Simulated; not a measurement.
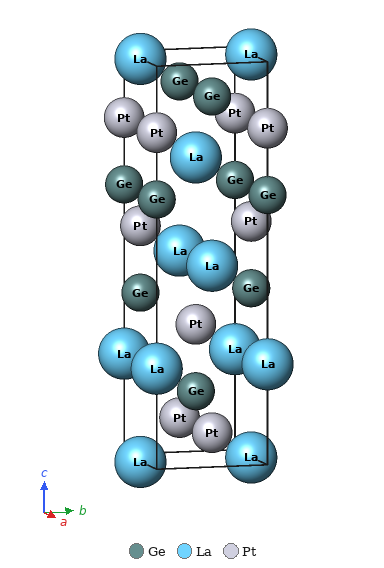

This spheres-only model is shown slightly off an axis. The frame is the conventional unit cell; atoms at its boundary are shown with their periodic copies.

LaGePt, space group I4_1md (No. 109), a = 4.302 Å, b = 4.302 Å, c = 15.153 Å, α = 90.00°, β = 90.00°, γ = 90.00°. The structure comes from a structure listed in the Materials Project. Earlier steps of the study, as a rule a relaxation of our own, may have changed the cell and positions, so they can lie some per cent off the listed ones. It went into a calculation with the program.

This one geometry was computed with an electronic-structure code (DFT, plane waves, PAW) at four levels of theory: PBE with spin-orbit coupling, r2SCAN, LDA and PBEsol.

**Which level gives the highest pressure at this volume, and what does that say about its equilibrium volume?**

Highest: PBE with spin-orbit coupling (-0.4 GPa), which points to the largest equilibrium volume. Lowest, with the smallest volume: LDA (-6.7 GPa). Levels within 0.5 GPa of each other can't be told apart.

**How does the band gap change with the level of theory?**

All levels give a metal.

**Collect the results in a table.**

| level | cutoff (eV) | k-mesh of the run's cell | gap (eV) | pressure (GPa) |
| --- | --- | --- | --- | --- |
| PBE with spin-orbit coupling | 420 | 10×10×10 | metal | -0.4 |
| r2SCAN | 500 | 10×10×10 | metal | -1.4 |
| LDA | 420 | 10×10×10 | metal | -6.7 |
| PBEsol | 420 | 10×10×10 | metal | -4.2 |

Gaps are taken on the k-mesh or band path of each run.

Wall-clock times with 6 atoms in the input: PBEsol single point, 13 s; LDA single point, 18 s; r2SCAN single point, 31 s; PBE single point with spin-orbit coupling, 2.1 min. They ran on 4 threads of Intel Xeon 6975P-C (Granite Rapids). Launch command: `dft run input.yaml --threads 4 --pin off --max-ram 7168MiB --backend cpu --events-out ev --progress --plain --runs-dir out`. Each time covers all that its run computed. The hosts were shared, so the times are rough. The program was a development build.
